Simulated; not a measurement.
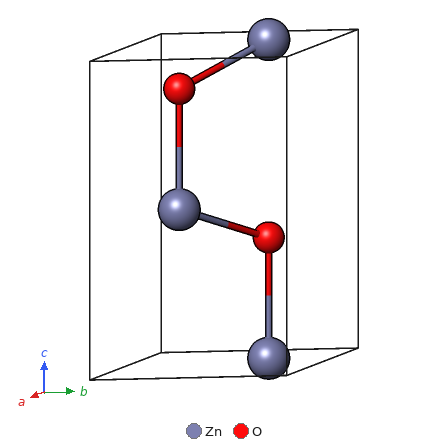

System: ZnO, space group P6_3mc (No. 186). The picture shows the cell.

Starting cell:
```yaml
crystal:
  lattice:
    - [3.27947, 0.00000, 0.00000]
    - [-1.63974, 2.84011, 0.00000]
    - [0.00000, 0.00000, 5.29371]
  atoms:
    - { symbol: Zn, position: [0.33333, 0.66667, 0.00151] }
    - { symbol: Zn, position: [0.66667, 0.33333, 0.50151] }
    - { symbol: O, position: [0.33333, 0.66667, 0.38059] }
    - { symbol: O, position: [0.66667, 0.33333, 0.88059] }
```

Method: harmonic phonon frequencies at the irreducible points of a q mesh with atoms at rest in the given cell, q in fractions of the reciprocal cell vectors, no long-range term at q = 0, imaginary frequencies are negative, the first points where there are many; plane waves with PAW datasets. Level: PBE, no spin polarisation.

wave cutoff 420 eV; k mesh 12×12×6; occupations fixed; pressure 0 GPa; phonon method linear response; q mesh 3×3×1.

What does the calculation give for the phonon frequencies at several wave vectors (in fractions of the reciprocal vectors of the given cell)?

No frequency is imaginary, so the structure is stable to these displacements at the wave vectors computed. The highest mode among the wave vectors computed lies at 519.2 cm⁻¹, at (0 0.33 0) (at the zone centre itself the field of polar modes is left out).

```csv
at,frequency (cm⁻¹)
(0 0 0),0.0
(0 0 0),0.0
(0 0 0),0.0
(0 0 0),90.8
(0 0 0),90.8
(0 0 0),244.6
(0 0 0),343.2
(0 0 0),363.8
(0 0 0),363.8
(0 0 0),394.0
(0 0 0),394.0
(0 0 0),508.3
(0 0.33 0),77.7
(0 0.33 0),94.5
(0 0.33 0),121.6
(0 0.33 0),165.2
(0 0.33 0),192.0
(0 0.33 0),231.0
(0 0.33 0),381.3
(0 0.33 0),390.4
(0 0.33 0),430.6
(0 0.33 0),472.8
(0 0.33 0),483.5
(0 0.33 0),519.2
(0.33 0.33 0),136.5
(0.33 0.33 0),137.5
(0.33 0.33 0),137.5
(0.33 0.33 0),170.7
(0.33 0.33 0),219.6
(0.33 0.33 0),219.6
(0.33 0.33 0),430.0
(0.33 0.33 0),430.0
(0.33 0.33 0),445.2
(0.33 0.33 0),483.5
(0.33 0.33 0),483.5
(0.33 0.33 0),489.5
```

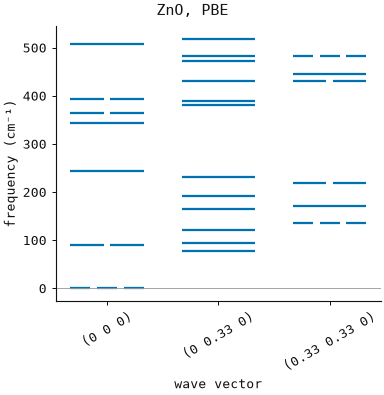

Imaginary frequencies are drawn as negative.

Limits of the calculation: response not fully shown to be converged on the k mesh.

Timing: a run of the PBE phonon calculation behind this took 42 min on one thread of Intel Xeon at 2.5 GHz (Skylake/Cascade Lake), with a peak memory of 1.6 GiB. The command was `dft run input.yaml --threads 1 --pin off --max-ram 2560MiB --backend cpu --events-out ev --progress --plain --runs-dir out`. The host was shared, and the program was a development build.
